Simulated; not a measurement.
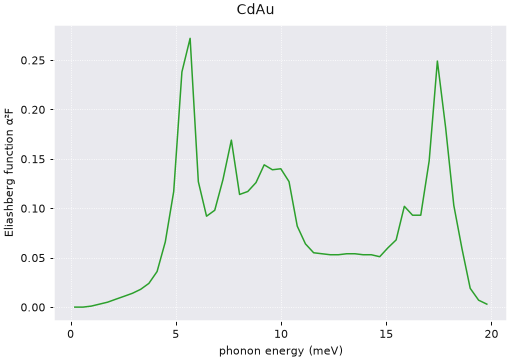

The picture above shows the Eliashberg function α²F against phonon energy for CdAu, space group P-6m2 (No. 187).

Cell as given: a = 3.040 Å, b = 3.040 Å, c = 4.570 Å, α = 90.00°, β = 90.00°, γ = 120.00°; 2 atoms.

Method: plane-wave density functional theory, PAW datasets, Methfessel-Paxton smearing 0.2 eV: Eliashberg function alpha2F from a displaced supercell, averaged over each step of the axis. Level: PBEsol, no spin polarisation.

| setting | value |
| --- | --- |
| PAW set | soft_2 |
| wave cutoff | 420 eV |
| k mesh | 12×12×8 |
| supercell | (2, 2, 2) |
| fine mesh | 24×24×16 |

Q: Where are the peaks of the Eliashberg function, and where does it end?

A: The strongest peak lies near 5.7 meV, with others near 7.6, 9.2 and 17.4 meV; the spectrum ends near 20.0 meV.

Limits of the calculation: no spin-orbit coupling, which matters for these elements; not converged in the fine mesh; small supercell, couplings not converged in it.

Run time: the PBEsol phonon run behind this needed 2.8 min of wall time on 8 threads of Arm Neoverse V1, with a peak memory of 4.6 GiB. The command was `dft run input.yaml --threads 8 --pin off --max-ram 15360MiB --backend cpu --events-out ev --progress --plain --runs-dir out`. The host was shared, and the program was a development build.
